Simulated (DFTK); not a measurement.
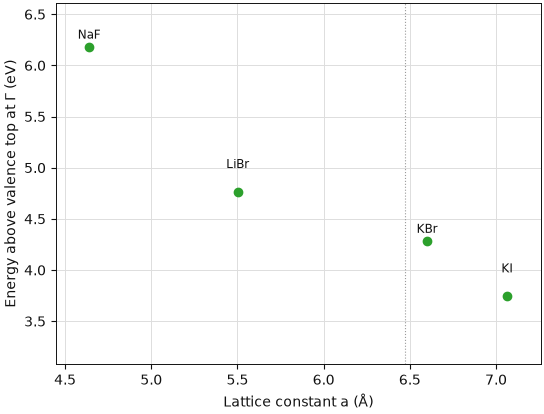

Lowest conduction level at Γ, counted from the valence-band top at Γ, for five rocksalt crystals against the lattice constant, each in its database cell. All by DFTK with PBEsol, without spin-orbit coupling, no moments; potentials: dojo.nc.sr.pbesol.v0_4_1.standard.upf (PBEsol) (NaF, LiBr, NaI and KBr); cp2k.nc.sr.pbe.v0_1.largecore.gth (PBE, GTH) (KI).

| compound | a (Å) | k mesh | Γ (eV) |
| --- | --- | --- | --- |
| NaF | 4.640 | 10×10×10 | 6.18 |
| LiBr | 5.501 | 8×8×8 | 4.77 |
| KBr | 6.600 | 7×7×7 | 4.28 |
| KI | 7.066 | 5×5×5 | 3.75 |

NaI (a = 6.473 Å, dotted line) is left out. Estimate its value at Γ.

A straight line through the other values at Γ gives 4.26 eV. The run gives 3.51 eV at Γ, so the line misses by 0.76 eV: a straight line in the lattice constant doesn't capture this level.

Does the value at Γ follow the lattice constant?

Loosely: it tends to fall by about 1.0 eV per Å (correlation −0.92). More than one element changes from compound to compound, so size isn't the only cause. The lowest value is 3.51 eV (NaI) and the highest 6.18 eV (NaF).

LDA, GGA and most meta-GGA functionals understate gaps. Spin-orbit coupling is left out, which matters for I and Br. KI: the potentials were made for another functional. The cells are as the databases list them, so they lie at different pressures for this functional.

Wall times with 2 atoms in the input: PBEsol single point (4 runs), 75 s to 3.1 min each; PBEsol band structure, 2 min. They ran on one thread of various AMD EPYC and Intel Xeon processors. Launch command: `julia --threads=1 run.jl`. Each time covers all that its run computed. The hosts were shared with other jobs, which can slow a run.
